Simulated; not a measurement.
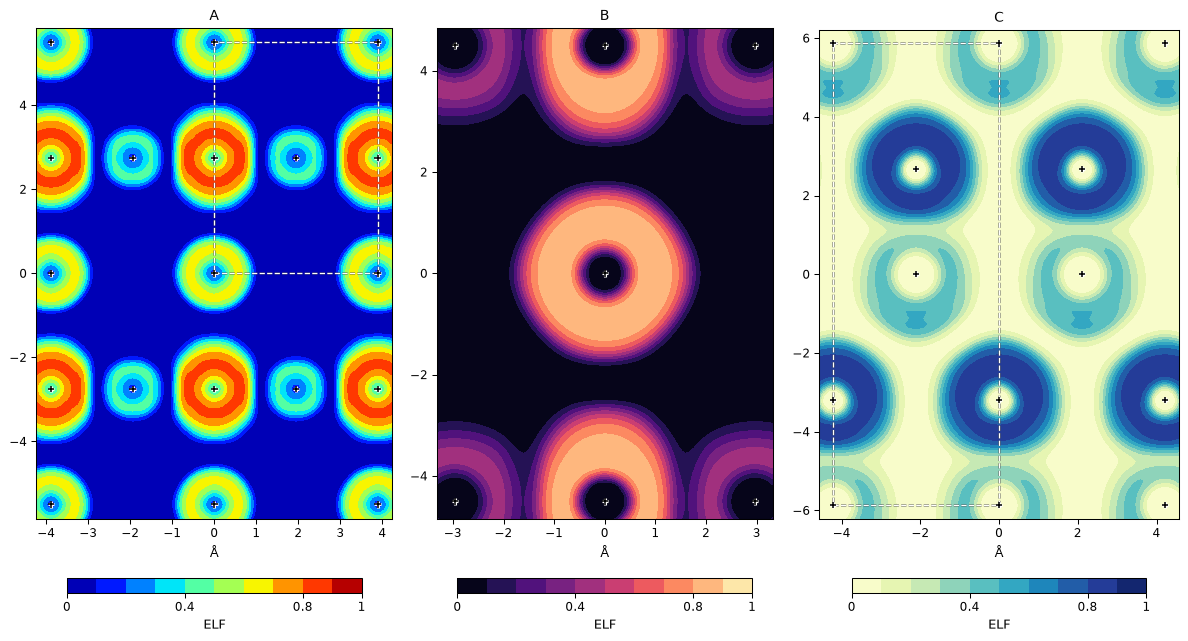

The electron localisation function of 3 systems, each on a plane through atoms (crosses mark nuclei in the plane).

These are results of an electronic-structure code, DFT, HSE06, plane waves, PAW, not measurements.

System 1: PbS, the (001) plane of the conventional cell. Space group Cmcm; a structure from a database of computed crystals, not necessarily the ambient phase; started from the database structure prototype, which need not be the ambient phase; changed on purpose from its base cell (uniaxial x strain +2.2%).

System 2: NaMgF$_{3}$, the (110) plane of the conventional cell. Space group Pm-3m; a structure from a database of computed crystals, not necessarily the ambient phase; started from the database structure prototype, which need not be the ambient phase.

```
CELL_PARAMETERS angstrom
3.88688 0.00000 0.00000
0.00000 3.88688 0.00000
0.00000 0.00000 3.88688
ATOMIC_POSITIONS crystal
Na 0.00000 0.00000 0.00000
Mg 0.50000 0.50000 0.50000
F 0.50000 0.50000 0.00000
F 0.50000 0.00000 0.50000
F 0.00000 0.50000 0.50000
```

System 3: CsPbI$_{2}$Br, the (11̄0) plane of the conventional cell. Space group P4/mmm; a structure from a database of computed crystals, not necessarily the ambient phase; started from the database structure prototype, which need not be the ambient phase.

```
CELL_PARAMETERS angstrom
6.36512 0.00000 0.00000
0.00000 6.36512 0.00000
0.00000 0.00000 5.92424
ATOMIC_POSITIONS crystal
Cs 0.50000 0.50000 0.50000
Pb 0.00000 0.00000 0.00000
I 0.00000 0.50000 0.00000
I 0.50000 0.00000 0.00000
Br 0.00000 0.00000 0.50000
```

Which map belongs to which system?

Answer. Panel A is system 2, NaMgF$_{3}$: the plane holds Na, Mg and F. Mg–F (1.94 Å): the ELF peaks at about 0.80 in the valence shell of F, 0.6 Å from its nucleus, and is about 0.25 at the midpoint; a largely ionic contact. Panel B is system 3, CsPbI$_{2}$Br: the plane holds Cs, Pb and Br. Pb–Br (2.96 Å): the ELF is about 0.25 at the midpoint. Panel C is system 1, PbS: the plane holds Pb and S. Pb–S (2.67 Å): the ELF peaks at about 0.85 in the valence shell of S, 0.8 Å from its nucleus, and drops to about 0.25 between the two atoms.

Timing: 3 timed runs behind this (HSE06 single point; inputs of 4 to 5 atoms) took 12 to 84 s of wall time each, on 4 threads of Arm Neoverse V1. Launch command: `dft run input.yaml --threads 4 --pin off --max-ram 4608MiB --backend cpu --events-out ev --progress --plain --runs-dir out`. The hosts were shared, and the program was a development build.
